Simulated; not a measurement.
# A point defect in Zn3InGaO6: what the electrons do

Supercell: a = 6.67 Å, b = 6.67 Å, c = 14.17 Å, α = 83.24°, β = 83.24°, γ = 60.00°.

Level of theory: DFT PBE, scalar-relativistic, plane waves, PAW.

Core electrons are frozen (PAW), so the maps are meaningful between the atoms, not at the nuclei.

Part 1: The defect

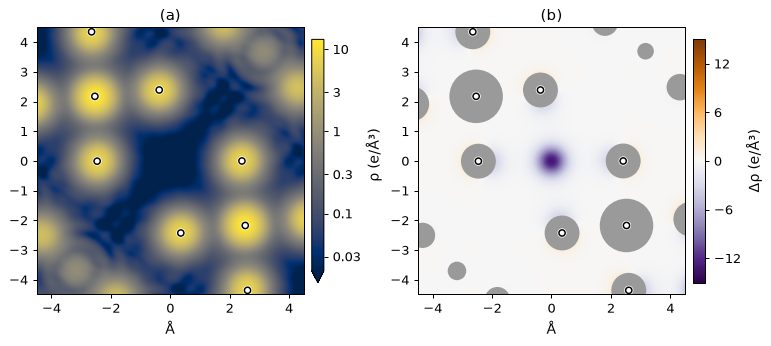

A point defect in Zn3InGaO6, in a 44-site supercell (relaxed): (a) valence pseudo-density and (b) its difference from the perfect crystal, on a plane through the defect site (centre) and two of its neighbours; periodic copies of the defect may show near the edges. Circles mark nuclei; grey discs cover the cores in (b).

Host space group R3m; k mesh 2×2×1, Gaussian smearing of 0.05 eV; spin-polarised. The host cell comes from a database of computed structures, not from a measurement. Periodic copies of the defect are only 6.7 Å apart, so its states may overlap. The defect started at one place with small seeded moments; other sites and spin states weren't tried.

> Which defect is it: interstitial H, an oxygen vacancy or an indium vacancy?

An indium vacancy: the site holds no atom, and the density that its bonds or shells gave is missing. Counted by group (filled d shells left out), the cell holds 3 valence electrons fewer than the perfect one.

Part 2: Spin

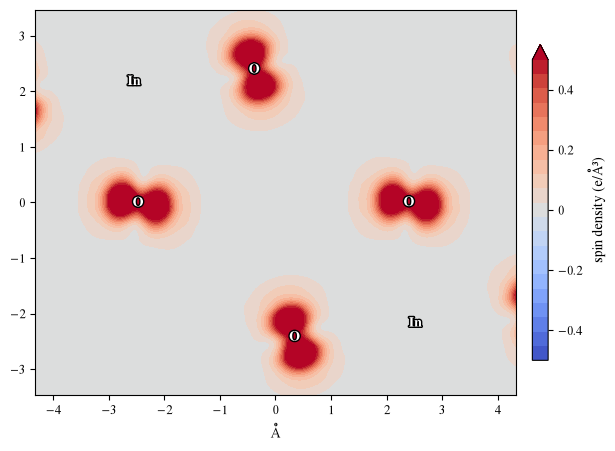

An indium vacancy in Zn3InGaO6 (44-site supercell, relaxed). Spin density (up less down): a map on a plane through the defect site (centre) and two of its neighbours; periodic copies of the defect may show near the edges.

> What does the spin density show?

The supercell carries 3.0 μB.
- The unpaired spin is localised: about 90 % of it stands above the even share that like atoms far from the site hold, and about 85 % lies on the six atoms within 2.5 Å of the site, out of 43. The largest shares are on six O atoms 2.5 Å from the site (85 % together).
- Shares are sums over atomic cells sized by the Bader volumes.
- Semilocal functionals tend to spread such a state over equivalent atoms; it may sit on fewer of them in truth.
- Semilocal functionals spread out holes in oxides and halides, where they can trap themselves on one or two anions.

Part 3: Changing the charge

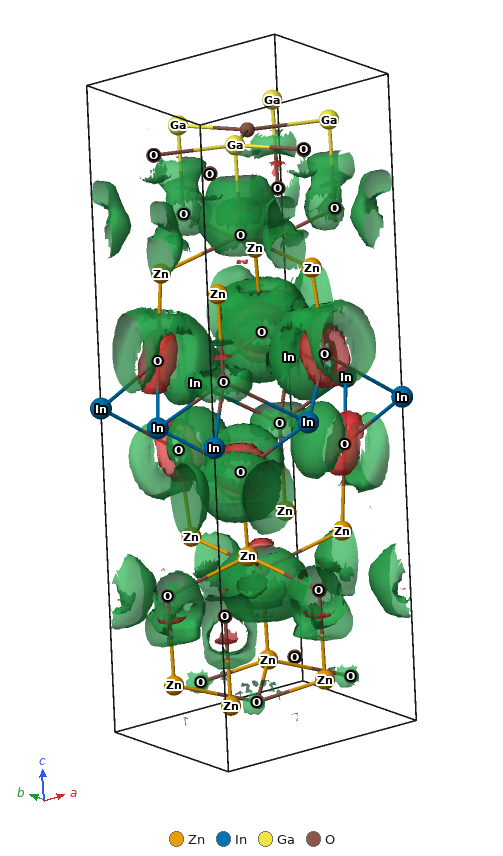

An indium vacancy in Zn3InGaO6 (44-site supercell, charge −1 at the neutral defect's positions). Change of density from the neutral defect, for each electron added, positive where density is gained: green surfaces at +0.004 and red ones at −0.004 1/Å³, in the supercell (defect at the centre) seen slightly off an axis (the regions close to the nuclei are left out). Cores are masked to 0.8 Å (Zn), 0.9 Å (In), 0.8 Å (Ga) and 0.6 Å (O).

Host space group R3m; k mesh 2×2×1, Gaussian smearing of 0.05 eV; spin-polarised; the charge is compensated by a uniform background, with no correction for the cell's size. The host cell comes from a database of computed structures, not from a measurement. Periodic copies of the defect are only 6.7 Å apart, so its states may overlap. The defect started at one place with small seeded moments; other sites and spin states weren't tried.

> Where does the charge come from or go?

The map is the change of the whole density, so it holds the host's screening as well as the carrier: about 30 % of it stands above the even share that like atoms far from the site hold, and about 35 % lies on the six atoms within 2.5 Å of the site, out of 43. The largest shares are on six O atoms 2.5 Å from the site (35 % together). Shares are sums over atomic cells sized by the Bader volumes. The moment goes from 3.0 to 2.0 μB. The moment changes by about one μB, so the electron added is of one spin; this alone doesn't say whether it belongs to the defect or to a host band. The neutral cell has no gap at its Fermi level: its highest electrons sit in a partly filled band, so moments needn't be whole; PBE's narrow gaps, its spreading of carriers and the small cell can add to this.

Time and hardware: 4 timed runs behind this (inputs of 43 to 44 atoms) took 9.8 s to 3.1 min of wall time each, on 4 threads of Arm Neoverse V1. Launch command: `dft run input.yaml --threads 4 --pin off --max-ram 10240MiB --backend cpu --events-out ev --progress --plain --runs-dir out`. The machines were shared, so the times are rough. The program was a development build.
